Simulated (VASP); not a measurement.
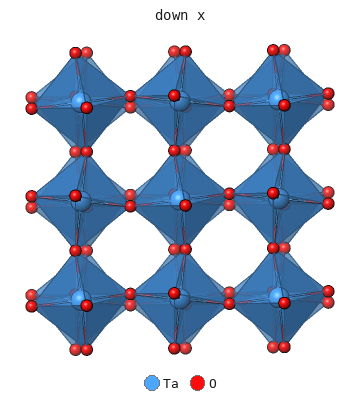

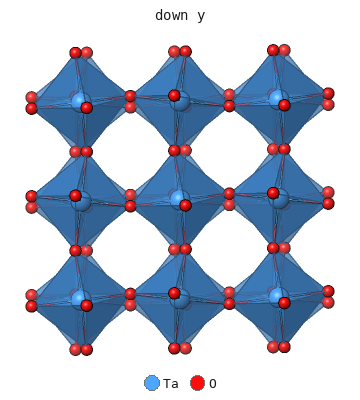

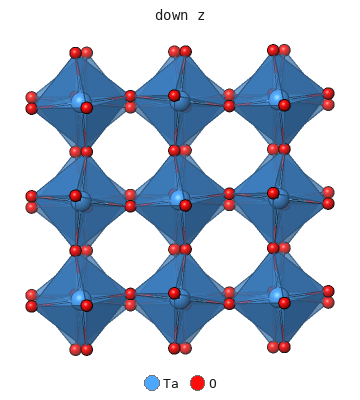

Blocks of 3 × 3 × 3 octahedra, seen down the three pseudocubic axes x, y and z (centre-to-centre directions). The cavity atoms are not drawn.

System TaAgO3; source of the atomic positions: a cell listed in the Materials Project, as set up for an electronic-structure calculation.

### Which atoms centre the octahedra, which link them, and which fill the cavities?

Ta at the centres, O at the shared corners, Ag in the cavities: a perovskite-type framework of corner-sharing octahedra.

### Give the tilt system in Glazer's notation, with the angles.

About x: out of phase, 6.4°; about y: out of phase, 6.4°; about z: out of phase, 6.4°. Glazer symbol a-a-a- (angles are the components of the best-fitting rigid rotation, averaged over the octahedra).

### What are the Ta–O–Ta angles?

Along x: 162.0°; along y: 162.0°; along z: 162.0°.

### Which space group does the whole structure have?

R-3c (No. 167).

Time and hardware: the PBE single point behind this (10 atoms in its input) needed 2.1 min of wall time on one MPI rank of Intel Xeon 6975P-C (Granite Rapids). The command was `mpirun -np 1 vasp_std > vasp.out`. The host was shared, so the time is rough.
